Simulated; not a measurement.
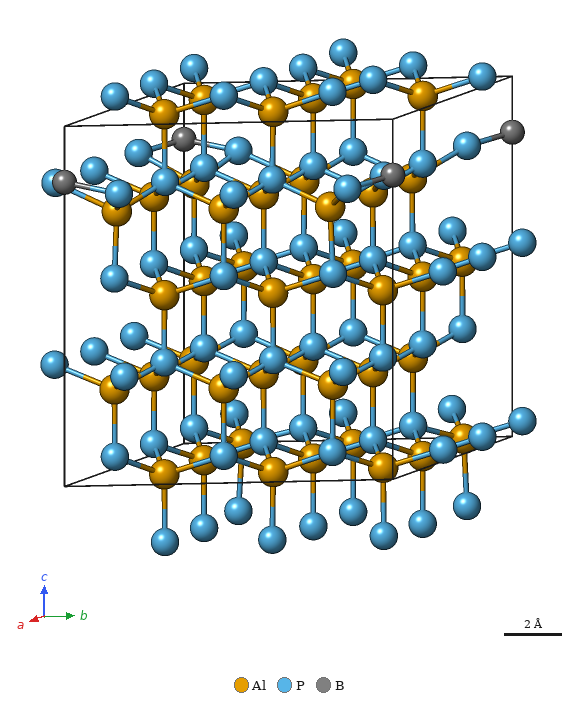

Figure 1. The input geometry (ball-and-stick view of the cell of the calculation, seen slightly off an axis; bonded neighbours outside the cell are drawn too). An atom can appear more than once, as a periodic image. Near neighbours in the periodic cell (some may lie outside the picture): Al has 4 P at 2.34 to 2.65 Å; P has 4 Al at 2.34 to 2.41 Å; P has 4 Al at 2.40 to 2.65 Å and 1 B at 2.07 Å; B has 3 P at 2.07 Å.

## Geometry relaxation, with input and output: Al₃₆BP₃₆ (charge +2) (part 1 of 4)

System: Al₃₆BP₃₆ (defect cell, 73 atoms in the cell, total charge +2).
Method: DFT PBE, scalar-relativistic, plane waves, PAW, spin-polarised.

The structure derives from a Materials Project entry. It belongs to a series of runs on one base structure; here: B interstitial, charge +2, atoms relaxed at the host's cell.

## Input file
```yaml
crystal:
  lattice:
    - [5.8314336284, -10.1003393252, 0.0]
    - [-11.6628672567, -1.0e-10, 0.0]
    - [0.0, 0.0, -12.7616848889]
  atoms:
    - { symbol: Al, position: [0.4444291958, 0.5555708042, 0.4984043158] }
    - { symbol: Al, position: [0.4445061449, 0.5554938551, 1.0004421419] }
    - { symbol: Al, position: [0.1111416084, 0.5555708042, 0.4984043158] }
    - { symbol: Al, position: [0.1109877101, 0.5554938551, 1.0004421419] }
    - { symbol: Al, position: [0.7769342863, 0.5538685727, 0.5001560141] }
    - { symbol: Al, position: [0.7772163263, 0.5544326525, 1.0026427949] }
    - { symbol: Al, position: [0.4461314273, 0.2230657137, 0.5001560141] }
    - { symbol: Al, position: [0.4455673475, 0.2227836737, 1.0026427949] }
    - { symbol: Al, position: [0.1117127618, 0.2234255235, 0.500770909] }
    - { symbol: Al, position: [0.1085476, 0.2170952, 1.0084819918], spin: 0.1 }
    - { symbol: Al, position: [0.7769342863, 0.2230657137, 0.5001560141] }
    - { symbol: Al, position: [0.7772163263, 0.2227836737, 1.0026427949] }
    - { symbol: Al, position: [0.4444291958, 0.8888583916, 0.4984043158] }
    - { symbol: Al, position: [0.4445061449, 0.8890122899, 1.0004421419] }
    - { symbol: Al, position: [0.1117127618, 0.8882872382, 0.500770909] }
    - { symbol: Al, position: [0.1085476, 0.8914524, 1.0084819918], spin: 0.1 }
    - { symbol: Al, position: [0.7765744765, 0.8882872382, 0.500770909] }
    - { symbol: Al, position: [0.7829048, 0.8914524, 1.0084819918], spin: 0.1 }
    - { symbol: Al, position: [0.5555847501, 0.4444152499, 0.2506346253] }
    - { symbol: Al, position: [0.5552834603, 0.4447165397, 0.7491956003] }
    - { symbol: Al, position: [0.2221079422, 0.4442158844, 0.2492299374] }
    - { symbol: Al, position: [0.2240943059, 0.4481886117, 0.7474506227] }
    - { symbol: Al, position: [0.8888304997, 0.4444152499, 0.2506346253] }
    - { symbol: Al, position: [0.8894330794, 0.4447165397, 0.7491956003] }
    - { symbol: Al, position: [0.5555847501, 0.1111695003, 0.2506346253] }
    - { symbol: Al, position: [0.5552834603, 0.1105669206, 0.7491956003] }
    - { symbol: Al, position: [0.2230821803, 0.1115410901, 0.2541828132] }
    - { symbol: Al, position: [0.2335914835, 0.1167957417, 0.7472762817] }
    - { symbol: Al, position: [0.8884589099, 0.1115410901, 0.2541828132] }
    - { symbol: Al, position: [0.8832042583, 0.1167957417, 0.7472762817] }
    - { symbol: Al, position: [0.5557841156, 0.7778920578, 0.2492299374] }
    - { symbol: Al, position: [0.5518113883, 0.7759056941, 0.7474506227] }
    - { symbol: Al, position: [0.2221079422, 0.7778920578, 0.2492299374] }
    - { symbol: Al, position: [0.2240943059, 0.7759056941, 0.7474506227] }
    - { symbol: Al, position: [0.8884589099, 0.7769178197, 0.2541828132] }
    - { symbol: Al, position: [0.8832042583, 0.7664085165, 0.7472762817] }
    - { symbol: P, position: [0.4443905282, 0.5556094718, 0.3110298751] }
    - { symbol: P, position: [0.4443295998, 0.5556704002, 0.8125470011] }
    - { symbol: P, position: [0.1112189436, 0.5556094718, 0.3110298751] }
    - { symbol: P, position: [0.1113408005, 0.5556704002, 0.8125470011] }
    - { symbol: P, position: [0.7771425047, 0.5542850095, 0.3135328836] }
    - { symbol: P, position: [0.7755718223, 0.5511436445, 0.8146429004] }
    - { symbol: P, position: [0.4457149905, 0.2228574953, 0.3135328836] }
    - { symbol: P, position: [0.4488563555, 0.2244281777, 0.8146429004] }
    - { symbol: P, position: [0.1113480034, 0.2226960069, 0.3138445193] }
    - { symbol: P, position: [0.1012634139, 0.2025268279, 0.8208330082], spin: 0.1 }
    - { symbol: P, position: [0.7771425047, 0.2228574953, 0.3135328836] }
    - { symbol: P, position: [0.7755718223, 0.2244281777, 0.8146429004] }
    - { symbol: P, position: [0.4443905282, 0.8887810564, 0.3110298751] }
    - { symbol: P, position: [0.4443295998, 0.8886591995, 0.8125470011] }
    - { symbol: P, position: [0.1113480034, 0.8886519966, 0.3138445193] }
    - { symbol: P, position: [0.1012634139, 0.8987365861, 0.8208330082], spin: 0.1 }
    - { symbol: P, position: [0.7773039931, 0.8886519966, 0.3138445193] }
    - { symbol: P, position: [0.7974731721, 0.8987365861, 0.8208330082], spin: 0.1 }
    - { symbol: P, position: [0.5553447188, 0.4446552812, 0.0631749348] }
    - { symbol: P, position: [0.5552071341, 0.4447928659, 0.562468638] }
    - { symbol: P, position: [0.2216684076, 0.4433368153, 0.060675844] }
    - { symbol: P, position: [0.222792709, 0.4455854179, 0.5614018464] }
    - { symbol: P, position: [0.8893105624, 0.4446552812, 0.0631749348] }
    - { symbol: P, position: [0.8895857318, 0.4447928659, 0.562468638] }
    - { symbol: P, position: [0.5553447188, 0.1106894376, 0.0631749348] }
    - { symbol: P, position: [0.5552071341, 0.1104142682, 0.562468638] }
    - { symbol: P, position: [0.2249310141, 0.1124655071, 0.067084903], spin: 0.1 }
    - { symbol: P, position: [0.22287464, 0.11143732, 0.5619551634] }
    - { symbol: P, position: [0.8875344929, 0.1124655071, 0.067084903], spin: 0.1 }
    - { symbol: P, position: [0.88856268, 0.11143732, 0.5619551634] }
    - { symbol: P, position: [0.5566631847, 0.7783315924, 0.060675844] }
    - { symbol: P, position: [0.5544145821, 0.777207291, 0.5614018464] }
    - { symbol: P, position: [0.2216684076, 0.7783315924, 0.060675844] }
    - { symbol: P, position: [0.222792709, 0.777207291, 0.5614018464] }
    - { symbol: P, position: [0.8875344929, 0.7750689859, 0.067084903], spin: 0.1 }
    - { symbol: P, position: [0.88856268, 0.77712536, 0.5619551634] }
    - { symbol: B, position: [0.0, 0.0, 0.8445355888], spin: 0.1 }
  host:
    lattice:
      - [3.8876224189, 0.0, 0.0]
      - [-1.9438112095, 3.3667797751, 0.0]
      - [0.0, 0.0, 6.3808424444]
    atoms:
      - { symbol: Al, position: [0.3333333333, 0.6666666667, 4.68392e-05] }
      - { symbol: Al, position: [0.6666666667, 0.3333333333, 0.5000468392] }
      - { symbol: P, position: [0.3333333333, 0.6666666667, 0.3749531608] }
      - { symbol: P, position: [0.6666666667, 0.3333333333, 0.8749531608] }
total_charge: 2
basis:
  ecutwfc: 420
  xc_grid: 2
kpoints:
  mp_grid: { grid: [1, 1, 1], shift: [0.0, 0.0, 0.0] }
hamiltonian:
  xc: pbe
scf:
  occupations: { method: gaussian, width: 0.01 }
output:
  forces: true
  stress: false
  eigenvalues: true
  populations: true
  charged_corrections:
    defect_position: [0.0, 0.0, 0.91071429]
    epsilon: [[10.2174, 0.0, 0.0], [0.0, 10.2174, 0.0], [0.0, 0.0, 10.9919]]
magnetization:
  spin_polarized: true
relax:
  adjacent_minimum: "off"
  f_tol: 0.025
  max_steps: 45
```

Machine: 4 threads of Arm Neoverse V1, 24 GiB of memory available, shared host.

Launch command:
```bash
dft run input.yaml --threads 4 --pin off --max-ram 10240MiB --backend cpu --events-out ev --progress --plain --runs-dir out
```

## Output
```
Engine: dft, aarch64-unknown-linux-gnu
Pseudopotentials: kind: paw
Pseudopotential: Al, paw, valence charge 3, recommended cutoff 420 eV (normal), Al.paw
Pseudopotential: P, paw, valence charge 5, recommended cutoff 420 eV (normal), P.paw
Pseudopotential: B, paw, valence charge 3, recommended cutoff 420 eV (normal), B.paw
Functional definition: PBE
  parameter kappa = 0.804
  parameter beta = 0.06672455060314922
  exchange = pbe_x(kappa = kappa, mu = beta*pi^2/3)
  correlation = pbe_c(beta = beta)
Crystal: 73 atoms, lattice volume = 1503.313 Å³
Basis set: ecut = 420 eV, 29401 PW (Γ), exchange–correlation on 160×160×180 points (8 copies of the dense FFT grid, shifted against one another)
Bands: 218, of which v1, the nominal top of the filled ones, is band 145 counted from 1 (144 counted from 0)
Symmetry: 6 space group operations
Space group: P3m1 (ITA 156), of the structure as read, at distance tolerance 1.1e-4 Å
Magnetic group: BNS 156.49 (UNI 1279), of the structure as read, at distance tolerance 1.1e-4 Å
k-points: 1
Non-local potential: Al, projectors of the file, l = 0: 2, l = 1: 2, l = 2: 1
Non-local potential: P, projectors of the file, l = 0: 2, l = 1: 2, l = 2: 2
Non-local potential: B, projectors of the file, l = 0: 2, l = 1: 2, l = 2: 1
PAW form: soft (Blöchl's): semilocal exchange-correlation on the pseudo side does not see the compensation charge
PAW one-centre angular grid: Al, 110 points (default); XC on 64 Gauss nodes
PAW one-centre angular grid: P, 110 points (default); XC on 64 Gauss nodes
PAW one-centre angular grid: B, 110 points (default); XC on 64 Gauss nodes
Initial density: superposition of atomic densities (chi_scale 0.1, normalization cell)
Starting moments: Σ|m| = 1 μB on 10 of 73 sites
Initial wavefunctions: pseudopotential atomic-orbital guess
Functional: x = pbe(κ = 0.804, μ = 0.2195149727645171), c = pbe(β = 0.06672455060314922)
SCF iter   1: F=—  HF=-46772.072751 eV  |F-HF|=—  |Δ(HF+E_count)|=         —  Δρ=2.49e-2 (↑2.46e-2 ↓2.49e-2)  dr2=5.57e1  dr2_m=3.94e-2  M=1.000 μB ∫|m|=1.045 μB  β_m=0.30  ethr=3.10e-3  ⟨swp⟩=8.0  Hψ=2442  notcnv=0  defer=50
preconditioner: auto → Resta (q_TF=auto, 2.073 Å⁻¹)  ε∞=4.6  [insulator: Δε(μ)=0.062 eV  Ē_g=8.548 eV  σ=0.010 eV  W_gap=1.00  n_scr=224 (ndim 8)  ℏωp=16.3 eV  f_vac=0.000  D(μ)=0.01/eV (n_scr^D=0)  ε∞_Penn≈4.6]
spin=Collinear: Resta preconditioning applied to the charge; magnetization (m = ρ↑ − ρ↓) channel mixes plain (no charge-response kernel on spin).
SCF iter   2: F=—  HF=-46763.068132 eV  |F-HF|=—  |Δ(HF+E_count)|=    9.00e0  Δρ=1.75e-2 (↑1.73e-2 ↓1.75e-2)  dr2=2.55e1  dr2_m=1.93e-2  M=1.000 μB ∫|m|=1.050 μB  β_m=0.30  ethr=3.10e-3  ⟨swp⟩=2.5  Hψ=679  notcnv=0  defer=132
SCF iter   3: F=—  HF=-46756.792159 eV  |F-HF|=—  |Δ(HF+E_count)|=    6.28e0  Δρ=5.14e-3 (↑5.14e-3 ↓5.14e-3)  dr2=1.48e0  dr2_m=6.40e-3  M=1.000 μB ∫|m|=1.061 μB  β_m=0.30  ethr=3.10e-3  ⟨swp⟩=4.0  Hψ=627  notcnv=0  defer=132
SCF iter   4: F=—  HF=-46756.723686 eV  |F-HF|=—  |Δ(HF+E_count)|=   6.85e-2  Δρ=1.65e-3 (↑1.65e-3 ↓1.58e-3)  dr2=1.61e-1  dr2_m=4.79e-3  M=1.000 μB ∫|m|=1.080 μB  β_m=0.30  ethr=5.13e-4  ⟨swp⟩=4.0  Hψ=688  notcnv=0  defer=128
SCF iter   5: F=—  HF=-46756.797926 eV  |F-HF|=—  |Δ(HF+E_count)|=   7.42e-2  Δρ=9.11e-4 (↑9.11e-4 ↓8.20e-4)  dr2=4.35e-2  dr2_m=3.12e-3  M=1.000 μB ∫|m|=1.099 μB  β_m=0.30  ethr=5.56e-5  ⟨swp⟩=3.5  Hψ=616  notcnv=0  defer=128
SCF iter   6: F=—  HF=-46756.835314 eV  |F-HF|=—  |Δ(HF+E_count)|=   3.74e-2  Δρ=5.30e-4 (↑5.29e-4 ↓5.30e-4)  dr2=8.51e-3  dr2_m=1.87e-3  M=1.000 μB ∫|m|=1.114 μB  β_m=0.30  ethr=1.50e-5  ⟨swp⟩=4.0  Hψ=575  notcnv=0  defer=128
SCF iter   7: F=—  HF=-46756.851568 eV  |F-HF|=—  |Δ(HF+E_count)|=   1.63e-2  Δρ=3.64e-4 (↑3.40e-4 ↓3.64e-4)  dr2=2.52e-3  dr2_m=1.23e-3  M=1.000 μB ∫|m|=1.127 μB  β_m=0.30  ethr=2.94e-6  ⟨swp⟩=3.0  Hψ=753  notcnv=0  defer=128
Mixer restart at iter 7: flushing history
spin-set hold released at iteration 7 (site moments contracting): the magnetisation degrees of freedom join the quasi-Newton model from the next iteration; the mixer history was flushed
SCF iter   8: F=—  HF=-46756.853117 eV  |F-HF|=—  |Δ(HF+E_count)|=   1.55e-3  Δρ=2.85e-4 (↑2.56e-4 ↓2.85e-4)  dr2=1.07e-3  dr2_m=7.94e-4  M=1.000 μB ∫|m|=1.139 μB  β_m=0.65  ethr=8.72e-7  ⟨swp⟩=2.0  Hψ=597  notcnv=0  defer=128
SCF iter   9: F=—  HF=-46756.856315 eV  |F-HF|=—  |Δ(HF+E_count)|=   3.20e-3  Δρ=8.11e-5 (↑8.11e-5 ↓7.79e-5)  dr2=9.69e-5  dr2_m=7.74e-5  M=1.000 μB ∫|m|=1.174 μB  β_m=0.77  ethr=3.71e-7  ⟨swp⟩=3.0  Hψ=840  notcnv=0  defer=128
SCF iter  10: F=—  HF=-46756.856671 eV  |F-HF|=—  |Δ(HF+E_count)|=   3.55e-4  Δρ=3.70e-5 (↑1.90e-5 ↓3.70e-5)  dr2=4.94e-5  dr2_m=8.82e-6  M=1.000 μB ∫|m|=1.185 μB  β_m=0.81  ethr=3.35e-8  ⟨swp⟩=3.5  Hψ=813  notcnv=0  defer=128
SCF iter  11: F=—  HF=-46756.856704 eV  |F-HF|=—  |Δ(HF+E_count)|=   3.33e-5  Δρ=1.06e-5 (↑1.06e-5 ↓7.63e-6)  dr2=1.71e-6  dr2_m=8.50e-7  M=1.000 μB ∫|m|=1.189 μB  β_m=0.90  ethr=5.41e-9  ⟨swp⟩=17.0  Hψ=3302  notcnv=0
SCF iter  12: F=-46756.856707 eV  HF=-46756.856707 eV  |F-HF|=6.39e-8  |Δ(HF+E_count)|=   3.36e-6  Δρ=2.03e-6 (↑2.03e-6 ↓1.71e-6)  dr2=2.14e-7  dr2_m=3.72e-8  M=1.000 μB ∫|m|=1.188 μB  ethr=5.92e-10  ⟨swp⟩=6.0  Hψ=1453  notcnv=0
SCF 1 converged in 12 iterations: F = -46756.856707 eV  dr2 = 2.14e-7
  greatest PAW one-centre occupation: 0.779 electrons in one spin orbital (limit 2), on the P atom at site 51 (counted from 0), in its partial waves of l = 0
relax step   1: F+E_penalty+E_count = -46756.85670723 eV  Δ(F+E_penalty+E_count) = +0.000e0 eV  max|allowed force component| = 6.846e-1 eV/Å  Δτ_max = 0.0000 Å  (12 SCF iters, dr2 threshold 1.56e-5 eV, accepted)
Initial density: handed on by an earlier stage of this run
Starting moments: Σ|m| = 1 μB on 10 of 73 sites; this step starts from the density that it was given
Initial wavefunctions: those handed on with the density
iter 1 solved again at ethr=3.90e-5 eV; its pass at ethr=3.10e-3 eV (dr2=1.13e-1 eV) is discarded
SCF iter   1: F=—  HF=-46757.025223 eV  |F-HF|=—  |Δ(HF+E_count)|=         —  Δρ=1.22e-3 (↑1.22e-3 ↓1.07e-3)  dr2=1.16e-1  dr2_m=2.10e-3  M=1.000 μB ∫|m|=1.187 μB  β_m=0.30  ethr=3.90e-5  ⟨swp⟩=3.0  Hψ=1533  notcnv=0  defer=134
preconditioner: auto → Resta (q_TF=auto, 2.073 Å⁻¹)  ε∞=5.0  [insulator: Δε(μ)=0.328 eV  Ē_g=8.168 eV  σ=0.010 eV  W_gap=1.00  n_scr=224 (ndim 8)  ℏωp=16.3 eV  f_vac=0.000  D(μ)=0.00/eV (n_scr^D=0)  ε∞_Penn≈5.0]
spin=Collinear: Resta preconditioning applied to the charge; magnetization (m = ρ↑ − ρ↓) channel mixes plain (no charge-response kernel on spin).
SCF iter   2: F=—  HF=-46757.012236 eV  |F-HF|=—  |Δ(HF+E_count)|=   1.30e-2  Δρ=8.20e-4 (↑8.20e-4 ↓7.43e-4)  dr2=4.10e-2  dr2_m=1.17e-3  M=1.000 μB ∫|m|=1.185 μB  β_m=0.53  ethr=3.90e-5  ⟨swp⟩=3.0  Hψ=533  notcnv=0  defer=134
SCF iter   3: F=—  HF=-46757.008386 eV  |F-HF|=—  |Δ(HF+E_count)|=   3.85e-3  Δρ=2.35e-4 (↑2.35e-4 ↓2.14e-4)  dr2=2.88e-3  dr2_m=1.16e-4  M=1.000 μB ∫|m|=1.185 μB  β_m=0.63  ethr=1.42e-5  ⟨swp⟩=3.0  Hψ=614  notcnv=0  defer=134
SCF iter   4: F=—  HF=-46757.008980 eV  |F-HF|=—  |Δ(HF+E_count)|=   5.94e-4  Δρ=5.55e-5 (↑5.55e-5 ↓5.05e-5)  dr2=2.31e-4  dr2_m=5.51e-6  M=1.000 μB ∫|m|=1.184 μB  β_m=0.74  ethr=9.98e-7  ⟨swp⟩=2.5  Hψ=731  notcnv=0  defer=134
iter 5 did not close the SCF: its close was put off for a magnetic moment that had not settled (scf_convergence_deferred on its scf_iter line)
SCF iter   5: F=-46757.009031 eV  HF=-46757.009026 eV  |F-HF|=5.43e-6  |Δ(HF+E_count)|=   4.59e-5  Δρ=1.49e-5 (↑1.49e-5 ↓1.37e-5)  dr2=2.01e-5  dr2_m=2.43e-7  M=1.000 μB ∫|m|=1.184 μB  β_m=0.86  ethr=1.01e-8  ⟨swp⟩=16.0  Hψ=2964  notcnv=0
SCF iter   6: F=-46757.009038 eV  HF=-46757.009036 eV  |F-HF|=1.02e-6  |Δ(HF+E_count)|=   1.06e-5  Δρ=4.22e-6 (↑4.17e-6 ↓4.22e-6)  dr2=1.75e-6  dr2_m=1.75e-8  M=1.000 μB ∫|m|=1.184 μB  ethr=6.95e-9  ⟨swp⟩=4.0  Hψ=1587  notcnv=0
SCF 2 converged in 6 iterations: F = -46757.009038 eV  dr2 = 1.75e-6
  greatest PAW one-centre occupation: 0.779 electrons in one spin orbital (limit 2), on the P atom at site 45 (counted from 0), in its partial waves of l = 0
relax step   2: F+E_penalty+E_count = -46757.00903752 eV  Δ(F+E_penalty+E_count) = -1.523e-1 eV  max|allowed force component| = 4.813e-1 eV/Å  Δτ_max = 0.1460 Å  (6 SCF iters, dr2 threshold 2.93e-5 eV, accepted)
```
